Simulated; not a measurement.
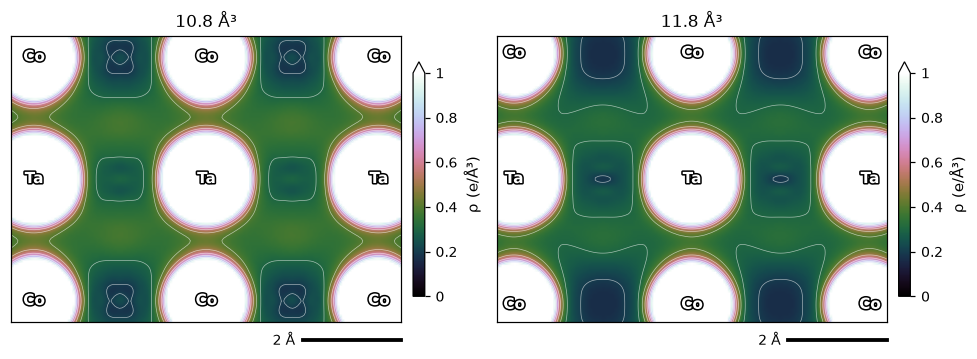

TaCo3. The valence pseudo-density of cells scaled evenly to different volumes (given per atom above each panel), on the (110) plane of each (indices in the axes of the cell below), at one length scale and on one colour scale.

Spin-polarised.

Method: DFT r2SCAN, scalar-relativistic, plane waves, PAW.

The largest cell:

```
Ta Co
1.0
     3.61881    0.00000    0.00000
     0.00000    3.61881    0.00000
     0.00000    0.00000    3.61881
Ta Co
1 3
Cartesian
  0.0000 0.0000 0.0000
  0.0000 1.8094 1.8094
  1.8094 0.0000 1.8094
  1.8094 1.8094 0.0000
```

| volume (Å³/atom) | Ta–Co contact in the plane (Å) | ρ at its midpoint (e/Å³) | pressure (GPa) | largest moment (μB) | 
| --- | --- | --- | --- | --- |
| 10.78 | 2.480 | 0.427 | 29.0 | 0.75 | 
| 11.14 | 2.507 | ? | ? | ? | 
| 11.85 | 2.559 | 0.374 | 0.0 | 0.85 | 

**Estimate the missing row, and compare with the calculation.**

Over the known rows ln ρ falls by 1.68 per Å of Ta–Co distance (the line through the two), which gives 0.408 e/Å³ at 2.507 Å; the calculation gives 0.408 e/Å³. For the pressure, a straight line in volume between the neighbouring rows gives 19.2 GPa; the calculation gives 17.8, lower because pressure rises ever faster on compression. For the largest moment, a straight line in volume between the neighbouring rows gives 0.78 μB; the calculation gives 0.80.

Wall-clock times with 4 atoms in the input: r2SCAN single point (2 runs), 63 to 94 s each; r2SCAN cell relaxation, 3 min. They ran on one thread of Arm Neoverse V1 or virtual AMD Turin (Zen 5). Launch command: `dft run input.yaml --threads 1 --pin off --max-ram 2560MiB --backend cpu --events-out ev --progress --plain --runs-dir out`. This isn't a like-for-like benchmark. The hosts were shared with other jobs. The program was a development build.
